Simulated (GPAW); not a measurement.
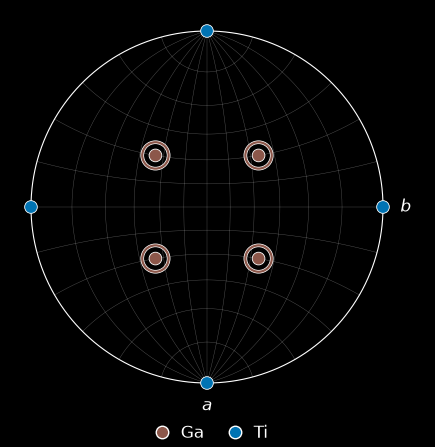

Directions from one titanium atom at (1/2, 1/2, 1/2) to its bonded neighbours, in stereographic projection down c (filled: above the plane of the page or in it, open: below). Crystal: TiGa, a cell listed in the Materials Project, as set up for an electronic-structure calculation. Symmetry computed with spglib at a tolerance of 0.002 Å; standard conventional cell.

Neighbours are counted up to 3.13 Å for Ga, 3.13 Å for Ti.

```
CELL_PARAMETERS angstrom
2.79596 0.00000 0.00000
0.00000 2.79596 0.00000
0.00000 0.00000 3.95289
ATOMIC_POSITIONS crystal
Ga 0.00000 0.00000 0.00000
Ti 0.50000 0.50000 0.50000
```

**How many neighbours are there, and at what angles?**

12: 8 Ga at 2.80 Å, 4 Ti at 2.80 Å. Angles between bonds: 60° (24×), 90° (12×), 120° (24×), 180° (6×).

**What is the site's symmetry in the crystal?**

Point group 4/mmm (D4h), order 16: one fourfold axis, four twofold axes, five mirror planes, an inversion centre. In P4/mmm, No. 123 this is Wyckoff position 1d.

Timing: the PBE single point behind this (2 atoms in its input) took 13 s (wall time) on one thread of Arm Neoverse V2. The host was shared, so the time is rough.
